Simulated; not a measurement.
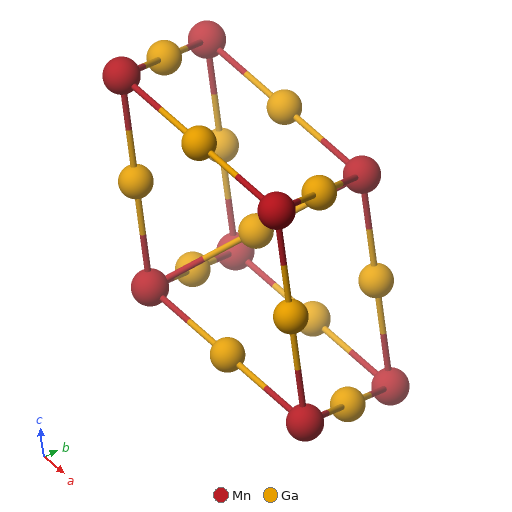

System: MnGa₄, space group Im-3m (No. 229). The picture shows the cell.

Starting cell:
```yaml
crystal:
  lattice:
    - [-2.77186, 2.77186, 2.77186]
    - [2.77186, -2.77186, 2.77186]
    - [2.77186, 2.77186, -2.77186]
  atoms:
    - { symbol: Mn, position: [0.00000, 0.00000, 0.00000] }
    - { symbol: Ga, position: [0.00000, 0.00000, 0.50000] }
    - { symbol: Ga, position: [0.00000, 0.50000, 0.00000] }
    - { symbol: Ga, position: [0.50000, 0.00000, 0.00000] }
    - { symbol: Ga, position: [0.50000, 0.50000, 0.50000] }
```

Computed with an electronic-structure code: several magnetic starts of one crystal ranked with cell and atoms relaxed in each order, signs over the magnetic atoms (u up, d down), a propagation vector with a half doubling the cell with reversed moments; plane-wave DFT of a periodic cell. Level: PBE.

```tsv
setting	value
cell charge	0 e
exact exchange fraction	0
potentials	PAW default
wave cutoff	420 eV
k mesh	10x10x10
occupation rule	Gaussian
occupation width	0.1 eV
```

The k mesh is that of the cell as given; doubled cells use half as many points along the doubled vectors; key: 1 = non-magnetic; 2 = ferromagnetic; 3 = antiferromagnetic doubled q=(1/2 1/2 1/2).

Predict the energy above the lowest of each magnetic start.

Among these starts the lowest is no. 3; the next, no. 2, is 9.0 meV/atom higher.

```tsv
magnetic start	energy above the lowest (meV/atom)	largest site moment (μB)	final order
no. 1	16.5	0.000	non-magnetic
no. 2	9.0	0.674	ferromagnetic
no. 3	0.0	1.203	antiferromagnetic
```

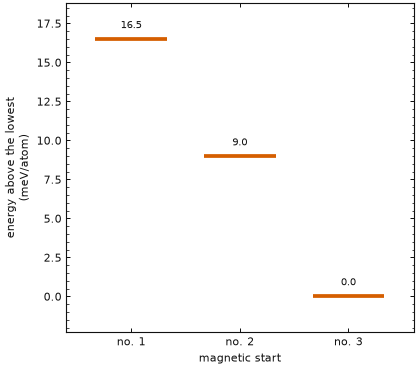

Run times: 3 timed runs behind this (PBE cell relaxation; inputs of 5 to 10 atoms) needed 53 s to 3.1 min of wall time each, on one thread of Arm Neoverse V1. Launch command: `dft run input.yaml --threads 1 --pin off --max-ram 2560MiB --backend cpu --events-out ev --progress --plain --runs-dir out`. The hosts were shared, so the times are rough. The program was a development build.
